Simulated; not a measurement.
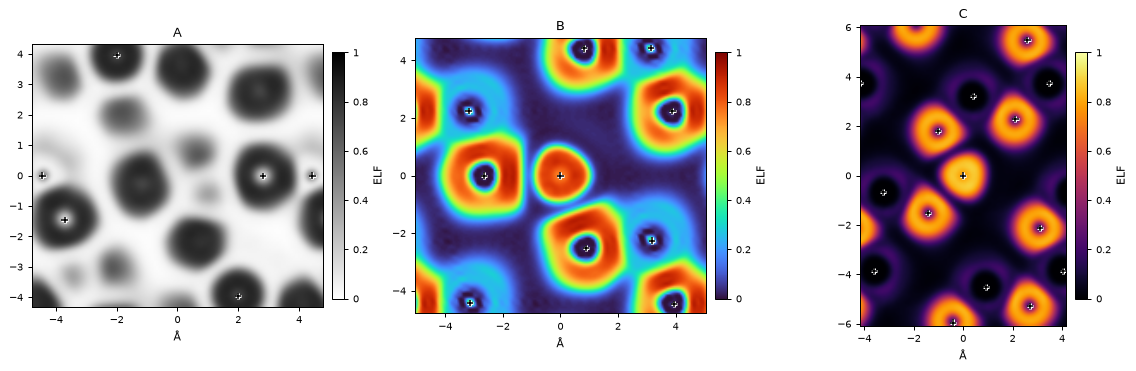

The electron localisation function of 3 systems, each on a plane through atoms (crosses mark nuclei in the plane).

Computed with DFT PBEsol, scalar-relativistic, plane waves, PAW.

System 1: HfSiO4, the (111) plane of the conventional cell. Space group I4₁/amd; a cell that goes back to a database of computed crystals (as listed there, or changed since), not necessarily the ambient phase.

```cif
data_structure
_symmetry_space_group_name_H-M 'P 1'
_symmetry_Int_Tables_number 1
_cell_length_a 6.5820
_cell_length_b 6.5820
_cell_length_c 5.9661
_cell_angle_alpha 90.000
_cell_angle_beta 90.000
_cell_angle_gamma 90.000
_cell_volume 258.47
loop_
_atom_site_label
_atom_site_type_symbol
_atom_site_fract_x
_atom_site_fract_y
_atom_site_fract_z
_atom_site_occupancy
Hf1 Hf 0.00000 0.00000 0.00000 1
Hf2 Hf 0.50000 0.50000 0.50000 1
Hf3 Hf 0.00000 0.50000 0.25000 1
Hf4 Hf 0.50000 0.00000 0.75000 1
Si1 Si 0.50000 0.00000 0.25000 1
Si2 Si 0.00000 0.50000 0.75000 1
Si3 Si 0.00000 0.00000 0.50000 1
Si4 Si 0.50000 0.50000 0.00000 1
O1 O 0.00000 0.81521 0.31813 1
O2 O 0.50000 0.31521 0.81813 1
O3 O 0.68479 0.00000 0.06813 1
O4 O 0.18479 0.50000 0.56813 1
O5 O 0.31521 0.00000 0.06813 1
O6 O 0.81521 0.50000 0.56813 1
O7 O 0.00000 0.18479 0.31813 1
O8 O 0.50000 0.68479 0.81813 1
O9 O 0.31521 0.50000 0.18187 1
O10 O 0.81521 0.00000 0.68187 1
O11 O 0.50000 0.18479 0.43187 1
O12 O 0.00000 0.68479 0.93187 1
O13 O 0.00000 0.31521 0.93187 1
O14 O 0.50000 0.81521 0.43187 1
O15 O 0.18479 0.00000 0.68187 1
O16 O 0.68479 0.50000 0.18187 1
```

System 2: LuZn17O18 (cell with a defect), the (011̄) plane of the calculation cell. Spin-polarised.

```
CELL_PARAMETERS angstrom
4.84578 -2.79771 -5.21394
-4.84578 -2.79771 -5.21394
0.00000 5.59542 -5.21394
ATOMIC_POSITIONS crystal
Lu 0.28066 0.28066 0.94733
Zn 0.93867 0.27655 0.28317
Zn 0.61651 0.93867 0.94322
Zn 0.61651 0.27655 0.60533
Zn 0.27655 0.93867 0.28317
Zn 0.93867 0.61651 0.94322
Zn 0.94345 0.94345 0.61012
Zn 0.60767 0.60767 0.27434
Zn 0.27655 0.61651 0.60533
Zn 0.21969 0.56282 0.22949
Zn 0.88752 0.55660 0.55419
Zn 0.56282 0.21969 0.22949
Zn 0.56282 0.56282 0.88636
Zn 0.22118 0.22118 0.54872
Zn 0.88752 0.88752 0.22327
Zn 0.88206 0.22118 0.88785
Zn 0.55660 0.88752 0.55419
Zn 0.22118 0.88206 0.88785
O 0.14743 0.14743 0.81410
O 0.82146 0.15041 0.15019
O 0.48353 0.82146 0.81708
O 0.48353 0.15041 0.48813
O 0.15041 0.82146 0.15019
O 0.82146 0.48353 0.81708
O 0.81795 0.81795 0.48462
O 0.47915 0.47915 0.14582
O 0.15041 0.48353 0.48813
O 0.08548 0.43852 0.10519
O 0.76075 0.43169 0.42742
O 0.43852 0.08548 0.10519
O 0.43852 0.43852 0.75215
O 0.09480 0.09480 0.42750
O 0.76075 0.76075 0.09836
O 0.76084 0.09480 0.76147
O 0.43169 0.76075 0.42742
O 0.09480 0.76084 0.76147
```

System 3: CaGa15P16 (cell with a defect), the (100) plane of the calculation cell. Spin-polarised.

```
Ca Ga P
1.0
     5.43845   -5.43845    5.43845
    -5.43845    5.43845    5.43845
    -5.43845   -5.43845   -5.43845
Ca Ga P
1 15 16
Direct
  0.25000 0.25000 0.50000
  0.50345 0.25000 0.24573
  0.75000 0.25000 0.00000
  0.99573 0.50345 0.50000
  0.25000 0.50345 0.24573
  0.99573 0.25000 0.75345
  0.75000 0.75000 0.50000
  0.50427 0.50427 0.00772
  0.75772 0.50427 0.75427
  0.99655 0.74228 0.24655
  0.50345 0.99573 0.50000
  0.25000 0.75000 0.00000
  0.74228 0.99655 0.24655
  0.50427 0.75772 0.75427
  0.99655 0.99655 0.99228
  0.25000 0.99573 0.75345
  0.25000 0.96777 0.50000
  0.49545 0.99847 0.24847
  0.75302 0.00455 0.00302
  0.96777 0.25000 0.50000
  0.25000 0.25000 0.21777
  0.99847 0.99847 0.74545
  0.74698 0.50153 0.50000
  0.50153 0.25000 0.99698
  0.74698 0.25000 0.75153
  0.99847 0.49545 0.24847
  0.50153 0.74698 0.50000
  0.25000 0.50153 0.99698
  0.75302 0.75302 0.25455
  0.53223 0.53223 0.78223
  0.00455 0.75302 0.00302
  0.25000 0.74698 0.75153
```

Which map belongs to which system?

Panel A is system 1, HfSiO4: the plane holds Hf, Si and O. Si–O (1.63 Å): the ELF peaks at about 0.85 between the atoms: a shared but strongly polarised pair. Panel B is system 3, CaGa15P16: the plane holds Ca, Ga and P. Ga–P (2.31 Å): the ELF peaks at about 0.90 in the valence shell of P, 0.8 Å from its nucleus, and is about 0.75 at the midpoint. Panel C is system 2, LuZn17O18: the plane holds Lu, Zn and O. Zn–O (1.96 Å): the ELF peaks at about 0.85 in the valence shell of O, 0.6 Å from its nucleus, and is about 0.25 at the midpoint (no localised pair shows between them).

Wall-clock times: PBEsol cell relaxation (12 atoms), 20 s; PBEsol relaxation (2 runs, 32 to 36 atoms), 52 to 85 s each. They ran on 8 threads of Arm Neoverse V1 or Arm Neoverse V2. Launch command: `dft run input.yaml --threads 8 --pin off --max-ram 16384MiB --backend cpu --events-out ev --progress --plain --runs-dir out`. This isn't a like-for-like benchmark. The hosts were shared, so the times are rough. The program was a development build.
